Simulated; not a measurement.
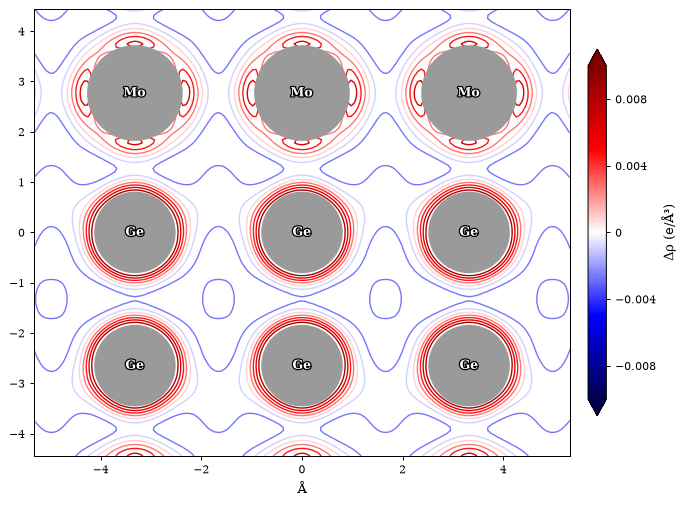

Ge2Mo: difference of two self-consistent densities at the same geometry, ρ(LDA) − ρ(PBE), on the (100) plane of the conventional cell. Grey discs cover the cores, where the PAW densities can't be compared. Cores are masked to 0.8 Å (Ge) and 1.0 Å (Mo).

Space group I4/mmm. The cell comes from a database of computed structures, not from a measurement.

Both runs: unnamed code, scalar-relativistic, plane waves and PAW, same cutoff, k-points and PAW files (made with PBE).

```
Ge Mo
1.0
     3.32019    0.00000    0.00000
     0.00000    3.32019    0.00000
     0.00000    0.00000    8.18638
Ge Mo
4 2
Cartesian
  1.6601 1.6601 1.3235
  0.0000 0.0000 5.4167
  0.0000 0.0000 2.7697
  1.6601 1.6601 6.8629
  0.0000 0.0000 0.0000
  1.6601 1.6601 4.0932
```

What differs between the two levels of theory?

Against PBE, and outside the masked cores, the largest gain lies at the edge of the masked core of Ge, and the largest loss, 0.004 e/Å³, lies 1.5 Å from a germanium nucleus and 1.9 Å from a molybdenum one.
Bader charges are Ge −0.15 and Mo +0.30 e with PBE and Ge −0.14 and Mo +0.28 e with LDA. Among metals such charges hang on how the charge between the atoms is shared out.
At this volume the pressure is 4 GPa with PBE and −6 GPa with LDA.

Of two timed runs behind this (inputs of 3 atoms), the shorter took 50 s of wall time and the longer 57 s, on one thread of Arm Neoverse N1. Launch command: `dft run input.yaml --threads 1 --pin off --max-ram 2560MiB --backend cpu --events-out ev --progress --plain --runs-dir out`. The hosts were shared, so the times are rough. The program was a development build.
